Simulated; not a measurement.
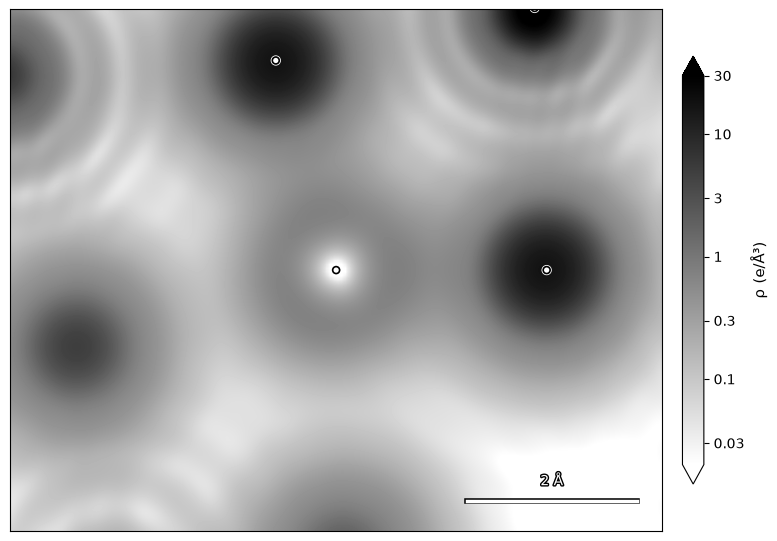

A point defect in Ge3Sb2Te6, in a 44-site supercell (relaxed): valence pseudo-density, on a plane through the defect site (centre) and two of its neighbours; periodic copies of the defect may show near the edges. Circles mark nuclei.

Host space group C2/m; k mesh 1×1×1 (Γ alone, too coarse to place levels well against the band edges), Gaussian smearing of 0.05 eV; spin-polarised. The whole host distorts in the relaxation (its database cell isn't a minimum at this level), so more than the defect changes. The host cell comes from a database of computed structures, not from a measurement. The defect started at one place with small seeded moments; other sites and spin states weren't tried.

The calculation used DFT PBE, scalar-relativistic, plane waves, PAW.

Which defect is it: P on an antimony site, a tellurium vacancy or a germanium vacancy?

P on an antimony site: the site holds an atom whose density differs from that of its host twins. Counted by group, the number of valence electrons is unchanged (the map also holds the semicore shells that the PAW files keep).

Run times: 3 timed runs behind this (inputs of 44 atoms) took 14 s to 8.4 min of wall time each, on 8 threads of Arm Neoverse N1. Launch command: `dft run input.yaml --threads 8 --pin off --max-ram 16384MiB --backend cpu --events-out ev --progress --plain --runs-dir out`. The machines were shared, and the program was a development build.
